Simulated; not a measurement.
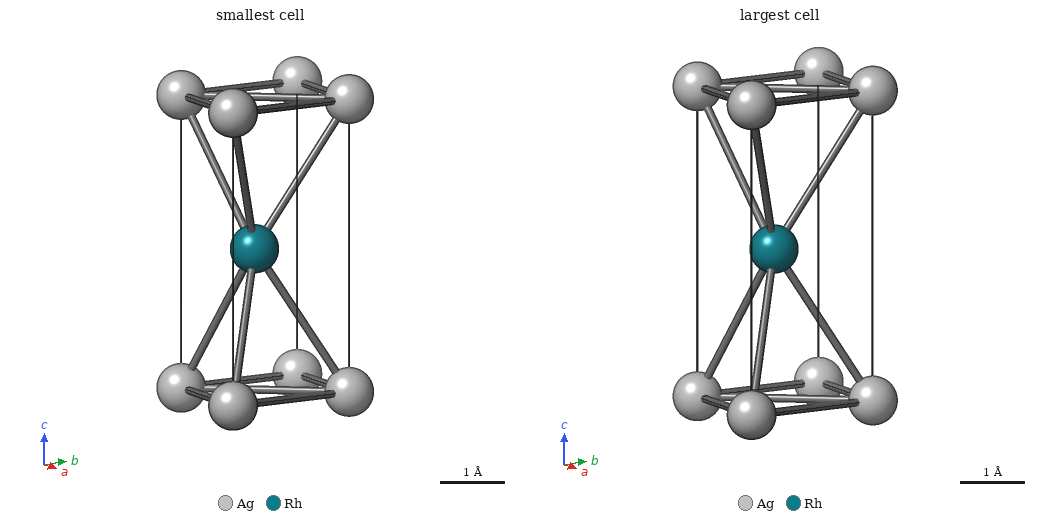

AgRh, space group P-6m2 (No. 187), relaxed (cell and atoms, zero pressure) with six functionals; the smallest and the largest of the relaxed conventional cells are drawn to one scale (sticks follow a distance rule). The start was a structure listed in the Materials Project. It needn't be the stable form of this composition.

Alike in all runs: unnamed code; potentials built-in PAW; cutoff 420 eV; k mesh 11 × 11 × 6 on the run's cell of 2 atoms; occupations fermi-dirac, width 0.05 eV; no spin polarisation; no spin-orbit coupling. All runs are metallic.

| level | volume (Å³/atom) | a (Å) | c (Å) |
| --- | --- | --- | --- |
| PBEsol | 15.01 | 2.725 | 4.670 |
| revPBE | ? | ? | ? |
| RPBE | 16.27 | 2.794 | 4.814 |
| BLYP | 16.86 | 2.820 | 4.895 |
| PBE | 15.81 | 2.769 | 4.762 |
| LDA | 14.59 | 2.699 | 4.625 |

Q: Fill in the row of revPBE.

A: Volume 16.14 Å³/atom; a 2.787 Å; c 4.798 Å. That is between PBE and RPBE in volume.

Q: Order the levels by the relaxed volume, smallest first.

A: LDA (14.59 Å³/atom), PBEsol (15.01 Å³/atom), PBE (15.81 Å³/atom), revPBE (16.14 Å³/atom), RPBE (16.27 Å³/atom), BLYP (16.86 Å³/atom). Rows within a few tenths of a per cent can't be told apart.

Caveat: the plane-wave basis is chosen anew once the cell has moved, so the energies of steps on either side of that aren't comparable.

Wall times with 2 atoms in the input: revPBE cell relaxation, 7.9 s; RPBE cell relaxation, 10 s; PBE cell relaxation, 11 s; PBEsol cell relaxation, 12 s; BLYP cell relaxation, 12 s; LDA cell relaxation, 12 s. They ran on 2 threads of Arm Neoverse V2. The times give a sense of scale, and aren't a controlled comparison. The hosts were shared, so the times are rough. The program was a development build.
